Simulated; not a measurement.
```yaml
crystal:
  lattice:
    - [5.94632, 0.00000, 0.00000]
    - [0.00000, 6.57474, 0.00000]
    - [0.00000, 0.00000, 6.57480]
  atoms:
    - { symbol: Ti, position: [0.25000, 0.75000, 0.25000] }
    - { symbol: Ti, position: [0.75000, 0.25000, 0.75000] }
    - { symbol: Ti, position: [0.25000, 0.25000, 0.75000] }
    - { symbol: Ti, position: [0.75000, 0.75000, 0.25000] }
    - { symbol: Ti, position: [0.00000, 0.25000, 0.24524] }
    - { symbol: Ti, position: [0.50000, 0.75000, 0.74524] }
    - { symbol: Ti, position: [0.50000, 0.25000, 0.25476] }
    - { symbol: Ti, position: [0.00000, 0.75000, 0.75476] }
    - { symbol: O, position: [0.25015, 0.25000, 0.44508] }
    - { symbol: O, position: [0.75015, 0.75000, 0.94508] }
    - { symbol: O, position: [0.74985, 0.25000, 0.44508] }
    - { symbol: O, position: [0.24985, 0.75000, 0.94508] }
    - { symbol: O, position: [0.00000, 0.05490, 0.74962] }
    - { symbol: O, position: [0.50000, 0.55490, 0.24962] }
    - { symbol: O, position: [0.00000, 0.44510, 0.74962] }
    - { symbol: O, position: [0.50000, 0.94510, 0.24962] }
    - { symbol: O, position: [0.00000, 0.55490, 0.25038] }
    - { symbol: O, position: [0.50000, 0.05490, 0.75038] }
    - { symbol: O, position: [0.75015, 0.25000, 0.05492] }
    - { symbol: O, position: [0.25015, 0.75000, 0.55492] }
    - { symbol: O, position: [0.00000, 0.94510, 0.25038] }
    - { symbol: O, position: [0.50000, 0.44510, 0.75038] }
    - { symbol: O, position: [0.24985, 0.25000, 0.05492] }
    - { symbol: O, position: [0.74985, 0.75000, 0.55492] }
```

Space group Imma; a cell that goes back to a database of computed crystals (as listed there, or changed since), not necessarily the ambient phase.

All numbers below come from Kohn-Sham DFT of a periodic cell, PBE, built-in PAW.

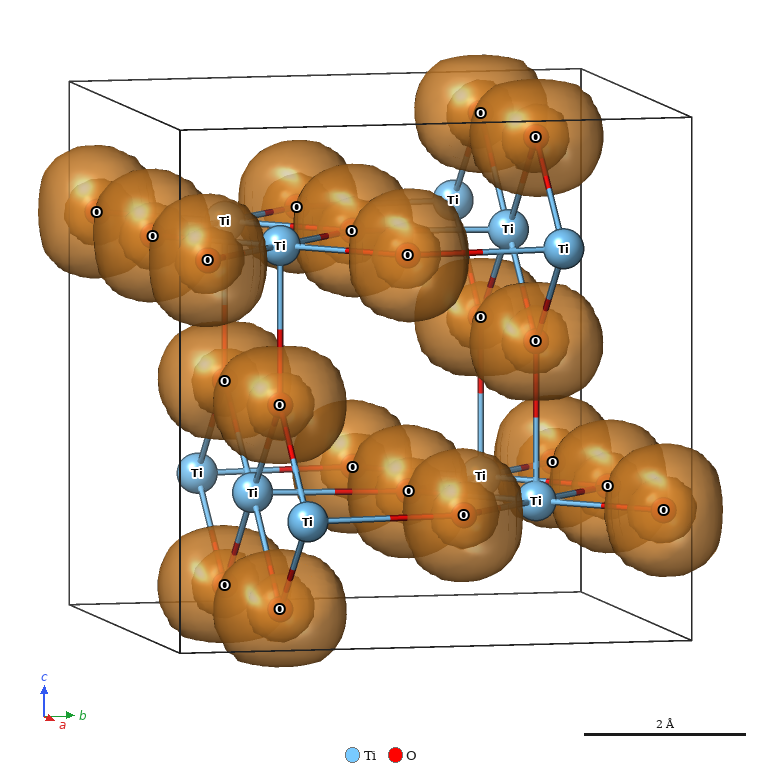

TiO$_{2}$. Isosurface of the ELF at 0.75 (orange), seen slightly off an axis. Only the valence region is drawn (cores and ρ < 0.01 e/Å³ removed). Sticks mark near contacts.

Question: What do the ELF domains correspond to?

Answer: The ELF exceeds this value in 16 regions wrapped around O (the valence shell of each), counted in one cell of 24 atoms. Any copies at cell faces, edges or corners count once. Along the contacts the grid gives the following. Ti–O (1.94 Å): the ELF peaks at about 0.80 in the valence shell of O, 0.6 Å from its nucleus, and is about 0.20 at the midpoint; no shared electron pair shows on this line. Ti–O (1.98 Å): the ELF peaks at about 0.80 in the valence shell of O, 0.6 Å from its nucleus, and is about 0.20 at the midpoint (no shared electron pair shows on this line).

Question: Does the calculation make it a metal, or give it a gap?

Answer: It is gapped, with a Kohn–Sham gap of 1.8 eV on the k-point mesh, an upper bound to the gap of this method.

The PBE single point behind this (12 atoms in its input) needed 16 s on 4 threads of Arm Neoverse V2, with a peak memory of 1.2 GiB. Launch command: `dft run input.yaml --threads 4 --pin off --max-ram 11264MiB --backend cpu --events-out ev --progress --plain --runs-dir out`. The host was shared, so the time is rough. The program was a development build.
